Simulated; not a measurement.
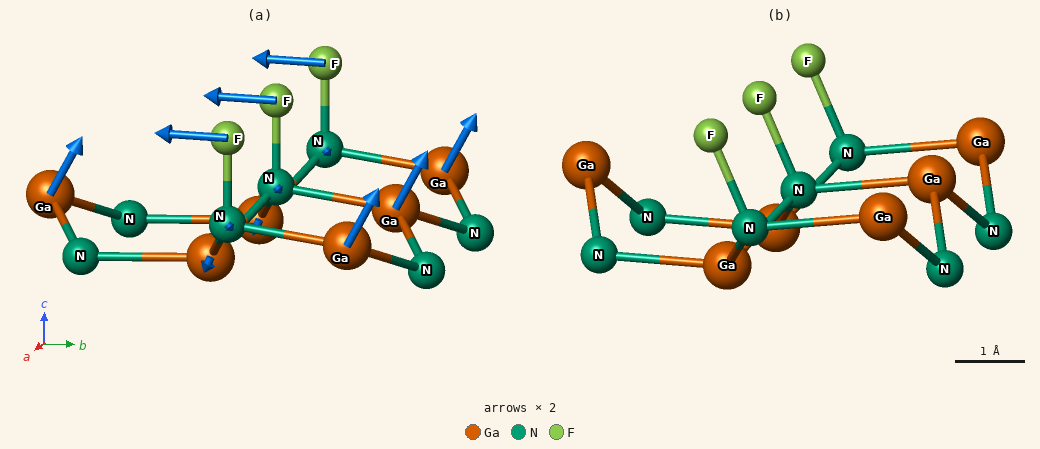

The structure of a slab of composition Ga6N6F (cut from the P6_3mc phase) before (left) and after (right) a constrained relaxation, at one scale. The blue arrows give the displacements, magnified 2 times.

The picture is a ball-and-stick view of the atoms within 4.2 Å of the atom that moves most (axes of the 3 × 2 repeat of the cell, outlined in the plane, without the vacuum), seen slightly off an axis.

Case: F put at a top N site. The slab is the (1 0 0) face of GaN with F on it. 6 atoms are held fixed.

Theory: DFT PBEsol, scalar-relativistic, plane waves, PAW. (plane-wave cutoff 420 eV; k-point mesh 8 × 5 × 1; occupations gaussian; smearing width 0.05 eV; collinear spin; dipole correction; atoms relaxed in a fixed cell; force threshold 0.03 eV/Å; at most 70 steps)

> Describe what moved and what it gained.

The largest move is that of the F atom, 0.55 Å within the plane. Largest moves by element: F 0.55 Å, Ga 0.50 Å, N 0.06 Å. The lattice vectors keep their values. Some distances before and after: Ga–N 1.812 → 2.007 Å, F–N 1.280 → 1.469 Å, Ga–N 1.895 → 1.977 Å, Ga–N 1.885 → 1.948 Å. Among the angles between lasting bonds that change: N–Ga–N 118.5° → 102.7°, Ga–N–F 115.1° → 105.1°, Ga–N–Ga 105.5° → 114.6°. After 5 geometry steps the energy has fallen by 1.647 eV per cell of the calculation. The largest force component goes from 7.7 to 0.02 eV/Å. Cost: 6.1 min on 2 threads of AMD EPYC 7R32 (Zen 2), with other jobs on the host, peak memory 1.2 GiB.

Limits of the set-up: the periodic images lie only 3.2 Å apart, so the values are limited by the cell's size.
